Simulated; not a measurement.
## Energy of C along a strain of the cell

System: C (I4₁/amd, 2 atoms in the cell).
Method: DFT r2SCAN, scalar-relativistic, plane waves, PAW, no spin polarisation.

The 5 runs differ only in the geometry, by a strain of the cell at fixed fractional positions. Against run 3, the strain is εxx = η and εyy = η. The structure derives from an entry of the Crystallography Open Database.

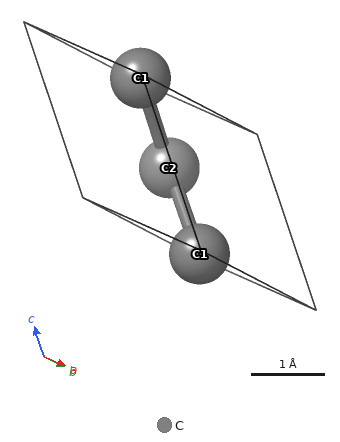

Figure 1. The structure of run 3 (ball-and-stick view of the reduced cell, seen at an oblique angle; atoms are numbered from 1 in the order of the input). An atom can appear more than once, as a periodic image.

**Input of run 3**
```yaml
crystal:
  lattice:
    - [0.0, 1.7801417069, 1.8246452496]
    - [1.7801417069, 0.0, 1.8246452496]
    - [1.7801417069, 1.7801417069, 0.0]
  atoms:
    - { symbol: C, position: [0.5, 0.5, 0.5] }
    - { symbol: C, position: [0.75, 0.75, 0.75] }
basis:
  ecutwfc: 500
kpoints:
  mp_grid: { grid: [12, 12, 12] }
hamiltonian:
  xc: r2scan
scf:
  occupations: { method: gaussian, width: 0.05 }
output:
  forces: true
  stress: true
  eigenvalues: true
```

Command:
```bash
dft run input.yaml --threads 2 --pin off --max-ram 5120MiB --backend cpu --events-out ev --progress --plain --runs-dir out
```

Lattice vectors (Å) and fractional positions of run 3:
```
   0.000000    1.780142    1.824645
   1.780142    0.000000    1.824645
   1.780142    1.780142    0.000000
C   0.500000  0.500000  0.500000
C   0.750000  0.750000  0.750000
```

Run 4 differs from it as follows:
```diff
-    - [0.0, 1.7801417069, 1.8246452496]
-    - [1.7801417069, 0.0, 1.8246452496]
-    - [1.7801417069, 1.7801417069, 0.0]
+    - [0.0, 1.8246452496, 1.8246452496]
+    - [1.8246452496, 0.0, 1.8246452496]
+    - [1.8246452496, 1.8246452496, 0.0]
```

**Results, with one run withheld**

```tsv
run	strain parameter η (%)	free energy per atom, from the lowest run given (meV)	pressure (GPa)	gap on the mesh (eV)
1	−5.0000	109.52	40.60	3.52
2	−2.5000	23.66	12.36	3.77
3	0.0000	0.00	−10.60	4.00
4	2.5000	?	?	?
5	5.0000	105.26	−43.88	3.51
```

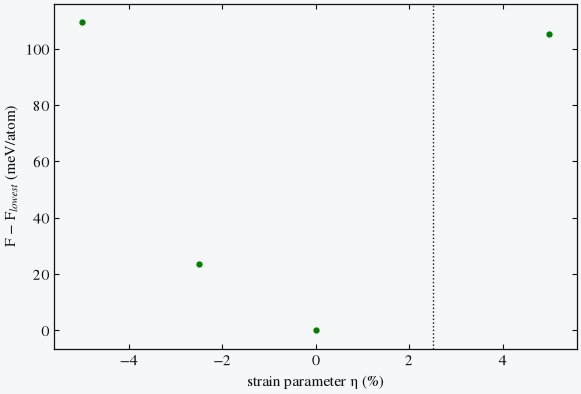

Figure 2. Free energy per atom of the runs given; the dotted line marks run 4.

Estimate the energy of run 4 from the others.

A quadratic polynomial in the coordinate, fitted to the 4 runs given, misses them by at most 2.47 meV per atom. With x = η + 0.6250, it reads F = 0.035426 − 5.7491 x + 4.3575 x² (meV per atom). At run 4 it gives 24.62 meV per atom, and the run itself gives 29.80. The fit has its minimum at η = 0.0347 %. The fit misses that run by 5.18 meV per atom. The gap on the mesh lies between 3.51 eV (run 5) and 4.21 eV (run 4); run 4 has 4.21 eV. These are gaps of this functional on this mesh, which can miss the band edges; they aren't the measured gap.

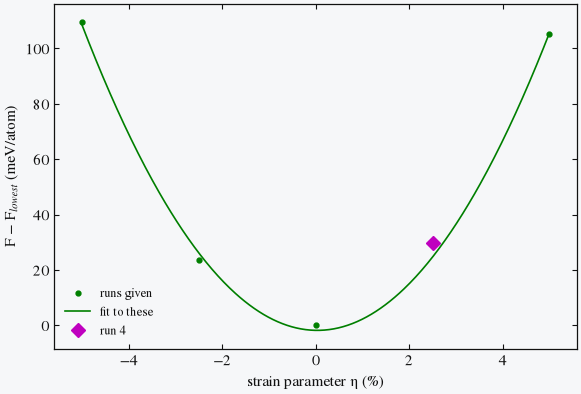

Figure 3. The fit and the withheld run.

**Output, shortened to warnings, some set-up lines, iterations and results (run 4)**
```
Basis set: ecut = 500 eV, 331 PW (Γ), exchange–correlation on 80×80×80 points (64 copies of the dense FFT grid, shifted against one another)
Symmetry: 48 space group operations
k-points: 72 of 1728
Initial density: superposition of atomic densities (neutral atoms: chi_scale 0, normalization atom), corrected by the library's trained network
[...]
SCF iter   1: F=—  HF=-502.979312 eV  |F-HF|=—  |Δ(HF+E_count)|=         —  Δρ=9.14e-3  dr2=2.78e-3  dr2_τ=3.11e-1  ethr=1.77e-3  ⟨swp⟩=5.0  Hψ=3808  notcnv=0
SCF iter   2: F=—  HF=-503.027962 eV  |F-HF|=—  |Δ(HF+E_count)|=   4.86e-2  Δρ=5.56e-3  dr2=1.07e-3  dr2_τ=5.41e-5  ethr=3.47e-5  ⟨swp⟩=2.0  Hψ=1728  notcnv=0
SCF iter   3: F=—  HF=-503.027975 eV  |F-HF|=—  |Δ(HF+E_count)|=   1.30e-5  Δρ=1.64e-3  dr2=9.96e-5  dr2_τ=1.23e-5  ethr=1.33e-5  ⟨swp⟩=1.6  Hψ=701  notcnv=0
SCF iter   4: F=—  HF=-503.028001 eV  |F-HF|=—  |Δ(HF+E_count)|=   2.60e-5  Δρ=4.14e-4  dr2=6.37e-6  dr2_τ=4.03e-7  ethr=1.24e-6  ⟨swp⟩=1.5  Hψ=684  notcnv=0
SCF iter   5: F=—  HF=-503.028003 eV  |F-HF|=—  |Δ(HF+E_count)|=   2.32e-6  Δρ=1.09e-4  dr2=4.45e-7  dr2_τ=5.04e-8  ethr=7.96e-8  ⟨swp⟩=1.3  Hψ=609  notcnv=0
SCF iter   6: F=-503.028003 eV  HF=-503.028003 eV  |F-HF|=2.01e-9  |Δ(HF+E_count)|=   2.61e-7  Δρ=7.96e-6  dr2=2.23e-9  dr2_τ=3.34e-10  ethr=1.25e-9  ⟨swp⟩=5.3  Hψ=2910  …
SCF 1 converged in 6 iterations: F = -503.028003 eV  dr2 = 2.23e-9
SCF converged after 6 iterations
Free energy (F): -503.028003 eV
Harris-Foulkes:  -503.028003 eV  (|F-HF|=2.01e-9)
Internal energy: -503.028003 eV  (E = F + TS)
E sigma→0 (E₀):  -503.028003 eV
Fermi energy:    14.185541 eV
--- Per-component energies (eV) ---
  E_band       = 23.981606
  E_kinetic    = 179.433961
  E_local      = -126.023613  (includes V_loc(G=0)·N_el)
  E_nonlocal   = 51.732530
  E_hartree    = 27.611249
  E_xc         = -94.608213
  E_vxc        = -130.664222  (∫ρ·V_xc dr)
  E_paw        = -201.034239  (= ΣΔE_a)
  E_vpaw       = -12.628688  (= ΣTr[D̂ρ^β])
  E_aug_tail   = 0.000009  (compensation charges beyond the density's cutoff)
  E_vtau       = 6.909184  (kinetic-family band-sum trace: ∫τ·v_τ [+ j·A + Jᵃ·Aᵃ] dr)
  E_ewald      = -340.090139
  E_core_change = -0.049547  (= ΣΔE_core)
  E_smearing   = -0.000000  (= −TS)
  E_closure    = 0.000000  (closes the sum)
  Σ components = -503.028003   (vs F -503.028003, Δ=0.00e0)
--- Forces (eV/Å), atoms counted from 1 ---
  atom   1  C      0.00000000     0.00000000    -0.00000000
  atom   2  C      0.00000000    -0.00000000    -0.00000000
  max |Σ_I F_I| component: 7.40e-17 eV/Å
--- Stress (GPa, compression-positive) ---
      -29.118082      -0.000000       0.000000
        0.000000     -29.118082      -0.000000
       -0.000000       0.000000     -29.118082
  P = ⅓ Tr σ = -29.1181 GPa (-291.181 kbar)
```

Timing: 5 timed runs behind this (r2SCAN single point; inputs of 2 atoms) took 1.1 to 1.9 s of wall time each (median 1.4 s), on 2 threads of virtual AMD Turin (Zen 5). The hosts were shared, and the program was a development build.
